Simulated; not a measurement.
**Run report: TiN, band-structure calculation**

System: TiN (Fm-3m, 2 atoms in the cell).
Method: DFT PBEsol, scalar-relativistic, plane waves, PAW, no spin polarisation.

The structure derives from an entry of the Crystallography Open Database.

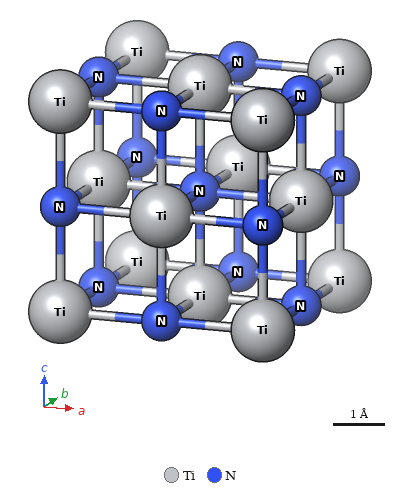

Fig. 1: The input geometry (ball-and-stick view of the cell 4 times as large as that of the calculation, set on its symmetry axes, seen slightly off an axis). An atom can appear more than once, as a periodic image. Near neighbours in the periodic cell (some may lie outside the picture): Ti has 6 N at 2.12 Å; N has 6 Ti at 2.12 Å.

The input:
```yaml
crystal:
  lattice:
    - [0.0, 2.1233653582, 2.1233653582]
    - [2.1233653582, 0.0, 2.1233653582]
    - [2.1233653582, 2.1233653582, 0.0]
  atoms:
    - { symbol: Ti, position: [0.0, 0.0, 0.0] }
    - { symbol: "N", position: [0.5, 0.5, 0.5] }
basis:
  ecutwfc: 420
kpoints:
  mp_grid: { grid: [18, 18, 18] }
  band_path:
    path:
      - [[0.0, 0.0, 0.0], [0.5, 0.0, 0.5], [0.625, 0.25, 0.625]]
      - [[0.375, 0.375, 0.75], [0.0, 0.0, 0.0], [0.5, 0.5, 0.5], [0.5, 0.25, 0.75], [0.5, 0.0, 0.5]]
    npoints: 14
hamiltonian:
  xc: pbesol
scf:
  occupations: { method: gaussian, width: 0.1 }
  n_extra_bands: 6
output:
  forces: true
  stress: true
  eigenvalues: true
  populations: true
  dos: { projected: true, de: 0.02, nscf_kmesh: { grid: [27, 27, 27] } }
  bader: true
  write_density: true
  write_potential: true
  elf: true
  volumetric_format: npy
```

Command:
```bash
dft run input.yaml --threads 1 --pin off --max-ram 2560MiB --backend cpu --events-out ev --progress --plain --runs-dir out
```

Log:
```
scf.n_extra_bands = 6 over 9 filled bands (N_el = 17.0): the run solves 15 bands
Engine: dft, aarch64-unknown-linux-gnu
Pseudopotentials: kind: paw
Pseudopotential: Ti, paw, valence charge 12, recommended cutoff 420 eV (normal), Ti.paw
Pseudopotential: N, paw, valence charge 5, recommended cutoff 420 eV (normal), N.paw
Functional definition: PBEsol
  exchange = pbesol_x
  correlation = pbesol_c
Crystal: 2 atoms, lattice volume = 19.147 Å³
Basis set: ecut = 420 eV, 339 PW (Γ), exchange–correlation on 48×48×48 points (8 copies of the dense FFT grid, shifted against one another)
Bands: 15, of which v1, the nominal top of the filled ones, is band 9 counted from 1 (8 counted from 0)
Symmetry: 48 space group operations
Space group: Fm-3m (ITA 225), of the structure as read, at distance tolerance 2.7e-5 Å
k-points: 195 of 5832
Non-local potential: Ti, projectors of the file, l = 0: 3, l = 1: 2, l = 2: 3, l = 3: 1
Non-local potential: N, projectors of the file, l = 0: 2, l = 1: 2, l = 2: 1
PAW form: soft (Blöchl's): semilocal exchange-correlation on the pseudo side does not see the compensation charge
PAW frozen core: Ti, regenerated for the run's functional, and the local potential with it (the file was generated under x = pbe(κ = 0.804, μ = 0.2195149727645171), c = pbe(β = 0.06672455060314922))
PAW frozen core: N, regenerated for the run's functional, and the local potential with it (the file was generated under x = pbe(κ = 0.804, μ = 0.2195149727645171), c = pbe(β = 0.06672455060314922))
PAW one-centre angular grid: Ti, 590 points (default); XC on 64 Gauss nodes
PAW one-centre angular grid: N, 110 points (default); XC on 64 Gauss nodes
Initial density: superposition of atomic densities (neutral atoms: chi_scale 0, normalization atom), corrected by the library's trained network
Initial wavefunctions: pseudopotential atomic-orbital guess
Functional: x = pbesol(κ = 0.804, μ = 0.12345679012345678), c = pbesol(β = 0.046)
SCF iter   1: F=—  HF=-2856.218685 eV  |F-HF|=—  |Δ(HF+E_count)|=         —  Δρ=1.36e-2  dr2=3.40e-2  ethr=1.77e-3  ⟨swp⟩=4.7  Hψ=13742  notcnv=0
preconditioner: auto → none  [metal: Δε(μ)=0.045 eV  Ē_g=12.109 eV  σ=0.100 eV  W_gap=0.24  n_scr=8 (ndim 8)  ℏωp=25.5 eV  f_vac=0.000  D(μ)=0.82/eV (n_scr^D=8)  sad-step TF]
SCF iter   2: F=—  HF=-2856.212829 eV  |F-HF|=—  |Δ(HF+E_count)|=   5.86e-3  Δρ=8.44e-3  dr2=1.49e-2  ethr=2.00e-4  ⟨swp⟩=1.7  Hψ=4722  notcnv=0
SCF iter   3: F=—  HF=-2856.209638 eV  |F-HF|=—  |Δ(HF+E_count)|=   3.19e-3  Δρ=9.63e-4  dr2=2.08e-4  ethr=8.74e-5  ⟨swp⟩=1.9  Hψ=3089  notcnv=0
SCF iter   4: F=—  HF=-2856.209594 eV  |F-HF|=—  |Δ(HF+E_count)|=   4.33e-5  Δρ=9.51e-5  dr2=1.68e-6  ethr=1.23e-6  ⟨swp⟩=1.7  Hψ=3047  notcnv=0
SCF iter   5: F=—  HF=-2856.209595 eV  |F-HF|=—  |Δ(HF+E_count)|=   9.72e-7  Δρ=9.14e-6  dr2=1.01e-8  ethr=9.87e-9  ⟨swp⟩=2.1  Hψ=3270  notcnv=0
SCF iter   6: F=-2856.209595 eV  HF=-2856.209595 eV  |F-HF|=1.39e-10  |Δ(HF+E_count)|=  5.37e-10  Δρ=1.28e-6  dr2=2.09e-10  ethr=5.95e-11  ⟨swp⟩=6.9  Hψ=15385  notcnv=0
SCF 1 converged in 6 iterations: F = -2856.209595 eV  dr2 = 2.09e-10
  greatest PAW one-centre occupation: 0.999 electrons in one spin orbital (limit 2), on the Ti atom at site 0 (counted from 0), in its partial waves of l = 0
```

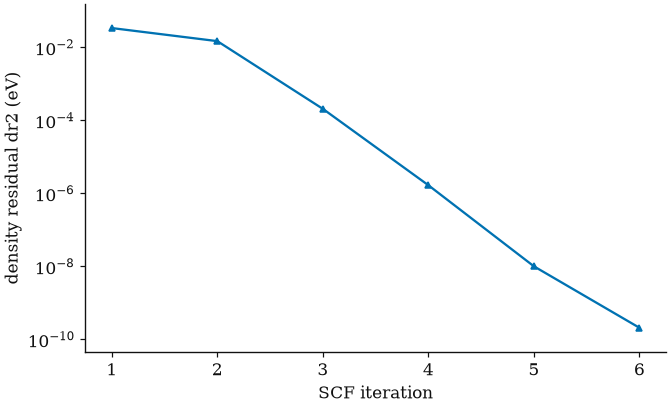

Fig. 2: Convergence of the self-consistent field: density residual dr2 against the SCF iteration. The residual falls at every step.

```
NSCF: frozen V_eff on 86 k-points
NSCF: frozen V_eff on 560 k-points
SCF converged after 6 iterations
Free energy (F): -2856.209595 eV
Harris-Foulkes:  -2856.209595 eV  (|F-HF|=1.39e-10)
Internal energy: -2856.205382 eV  (E = F + TS)
E sigma→0 (E₀):  -2856.207489 eV
Entropy (-TS):   -0.004213 eV (-2.107 meV/atom)
Fermi energy:    16.926685 eV
--- Per-component energies (eV) ---
  E_band       = -93.865857
  E_kinetic    = 405.292817
  E_local      = -789.864189  (includes V_loc(G=0)·N_el)
  E_nonlocal   = 52.522492
  E_hartree    = 313.370509
  E_xc         = -158.354926
  E_vxc        = -200.414881  (∫ρ·V_xc dr)
  E_paw        = -1143.987221  (= ΣΔE_a)
  E_vpaw       = -188.143682  (= ΣTr[D̂ρ^β])
  E_aug_tail   = 0.000206  (compensation charges beyond the density's cutoff)
  E_ewald      = -1535.352555
  E_core_change = 0.167483  (= ΣΔE_core)
  E_smearing   = -0.004213  (= −TS)
  E_closure    = 0.000000  (closes the sum)
  Σ components = -2856.209595   (vs F -2856.209595, Δ=0.00e0)
--- Forces (eV/Å), atoms counted from 1 ---
  atom   1  Ti    -0.00000000     0.00000000    -0.00000000
  atom   2  N      0.00000000     0.00000000    -0.00000000
  max |Σ_I F_I| component: 1.04e-29 eV/Å
--- Stress (GPa, compression-positive) ---
       -8.549196       0.000000      -0.000000
        0.000000      -8.549196      -0.000000
       -0.000000       0.000000      -8.549196
  P = ⅓ Tr σ = -8.5492 GPa (-85.492 kbar)
--- Band table (eV; the first three rows and the last of 195) ---
  k-point 0: bands = ["-40.6517", "-16.7427", "-16.7427", "-16.7427", "-0.1113", "14.9076", "14.9076", "14.9076", "16.3050", "16.3050", "16.3050", "17.5078", "17.5078", "22.2503", "29.9556"]
  k-point 1: bands = ["-40.6487", "-16.7635", "-16.7445", "-16.7445", "-0.0501", "14.5360", "14.6320", "14.6320", "16.4015", "16.4015", "16.5006", "17.7880", "17.7880", "22.4195", "30.0080"]
  k-point 2: bands = ["-40.6402", "-16.8229", "-16.7494", "-16.7494", "0.1289", "13.7454", "14.0618", "14.0618", "16.6049", "16.6049", "16.8242", "18.4518", "18.4518", "22.8692", "30.0927"]
  k-point 194: bands = ["-40.5211", "-17.1482", "-17.0902", "-16.9712", "1.7773", "11.3397", "11.5730", "11.6171", "17.4471", "18.2197", "19.3458", "20.0488", "20.8002", "28.7110", "29.1197"]
--- Löwdin populations: 2 sites ---
  site symbol       q [e]
     0     Ti     11.1669
     1      N      5.7662
  spilling = 0.003935 (of n_electrons = 17.000000)
--- Bader charges: 2 sites ---
  site symbol  charge [e]  shift [e]
     0     Ti      1.7302     0.0002
     1      N     -1.7302     0.0002
  estimated error of the sums over rays = 4.3e-4 e
```

File bader_charges.tsv:
```
# site	symbol	x_ang	y_ang	z_ang	partial_charge_e	electrons	volume_ang3	relative_density_drop	shared_charge_e	partial_wave_shift_e
# quadrature_error_electrons = 4.3e-4
0	Ti	0.0000	0.0000	0.0000	1.73015	20.26985	8.00	-	1.73015	0.00021
1	N	2.1234	2.1234	2.1234	-1.73015	8.73015	11.15	-	-1.73015	0.00021
```

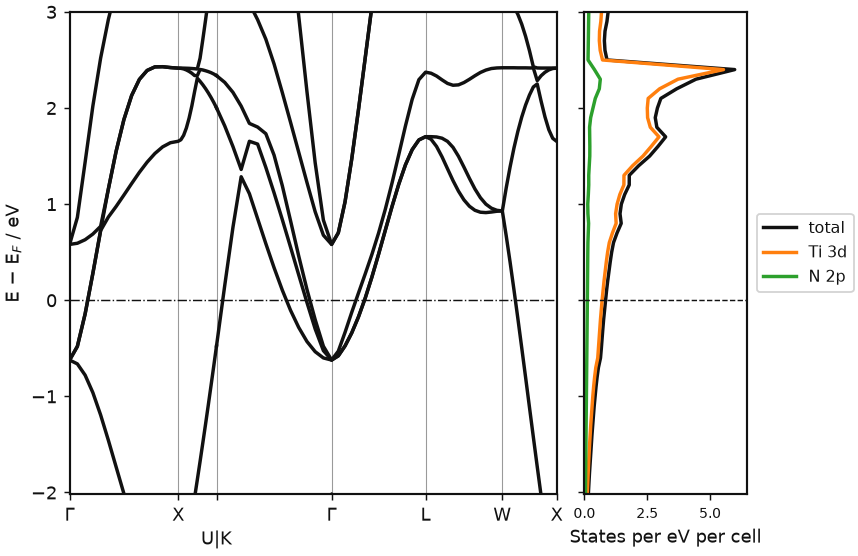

Fig. 3: Band structure along Γ–X–U|K–Γ–L–W–X and density of states (projected on Löwdin-orthogonalised atomic shells), with energies from the Fermi level. Bands cross the Fermi level: a metal at this level of theory.

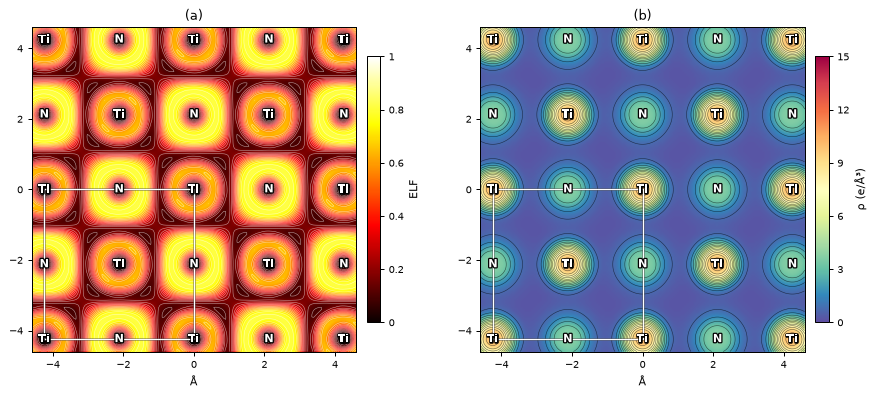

Fig. 4: (a) ELF; (b) valence electron density on the (001) plane of the conventional cell. The section cuts through Ti and N sites. Ti–N (2.12 Å): ρ is about 0.51 e/Å³ halfway; the ELF is about 0.20 at the midpoint; no shared pair; the contact is polar. Away from the nuclei the density in this plane falls to 0.2 e/Å³ at its lowest. The strong features right at Ti lie inside the PAW spheres (semicore, d or f shells) and say nothing about bonding. The plotted fields are those of the smooth pseudo-waves, so they aren't physical inside the PAW spheres.

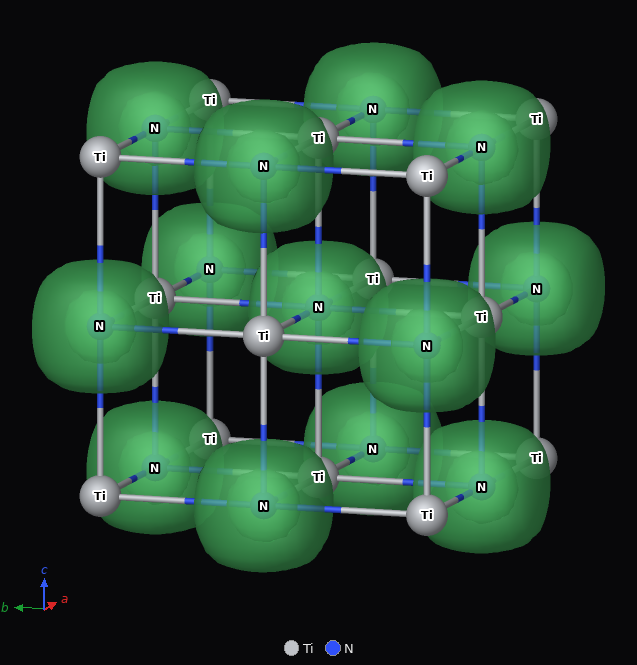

Fig. 5: Isosurface of the electron localisation function at 0.7 (green), seen at an oblique angle. Only the valence region is drawn (cores and ρ < 0.01 e/Å³ removed). Sticks mark near contacts. The outline is the cell set on symmetry axes. Along the contacts the grid gives the following. Ti–N (2.12 Å): the ELF is about 0.20 at the midpoint (a polar contact without a shared pair, in a metal).

Summary:

```json
{"quantity": "outcome", "value": "converged"}
{"quantity": "space group (tolerance 0.01 Å)", "value": "Fm-3m (225)"}
{"quantity": "electrons treated", "value": "17"}
{"quantity": "free energy", "value": "−2856.2096 eV"}
{"quantity": "Fermi energy", "value": "16.927 eV"}
{"quantity": "gap on the k-point mesh", "value": "none (metallic)"}
{"quantity": "pressure", "value": "−8.55 GPa"}
{"quantity": "largest force (length of the vector)", "value": "under 0.001 eV/Å"}
{"quantity": "hardware", "value": "1 thread of Arm Neoverse V2, 24 GiB of memory available, shared host"}
{"quantity": "wall time", "value": "21 s"}
{"quantity": "peak memory", "value": "0.35 GiB"}
```

The cell holds an odd number of electrons but the run has no spin polarisation. The cell is under a tension of 8.5 GPa at this level, so it is not at its volume of zero pressure.
